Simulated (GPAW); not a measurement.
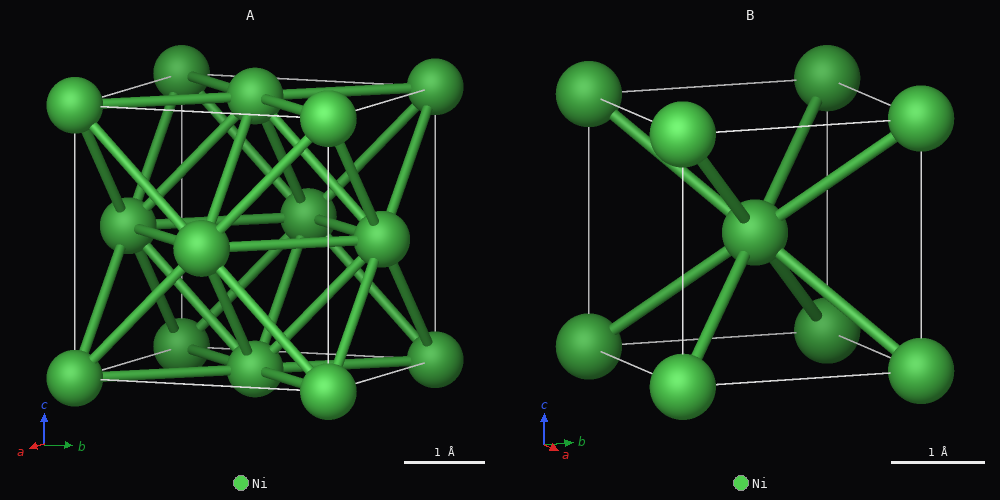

Two structures of Ni, each relaxed (cell and atoms) at zero pressure; conventional cells in solid outline, small ones repeated, each panel with its own scale. Alike in all runs: GPAW 26.7.0; functional PBEsol; potentials PAW data sets generated in the run's folder for this functional; cutoff 600 eV; occupations fermi-dirac, width 0.05 eV; collinear spin, ferromagnetic start; no spin-orbit coupling.

Give the type and space group of each panel.

Answer. A: face-centred cubic (Cu type), Fm-3m; B: body-centred cubic (W type), Im-3m.

Rank them by energy, lowest first.

Answer. A, then B (+115 meV/atom), static energies at zero smearing.

Collect the results in a table.

Answer.
| panel | space group | E − E(lowest) (meV/atom) | volume (Å³/atom) | moment (μB/atom) |
| --- | --- | --- | --- | --- |
| A | Fm-3m | 0 | 10.5 | 0.63 |
| B | Im-3m | 115 | 10.6 | 0.59 |

The starts are database entries or structure types tried for this composition, and the most stable form need not be among them. Each run keeps the magnetic state that it reached from its start.

Caveat: each step starts from the last one's moments, so a moment once lost doesn't come back; the grids may change between steps.

Cost: of two timed runs behind this (PBEsol cell relaxation), the shorter needed 45 s of wall time and the longer 71 s, on one thread of Arm Neoverse V1 or Intel Xeon Platinum 8175M (Skylake/Cascade Lake). The hosts were shared with other jobs.
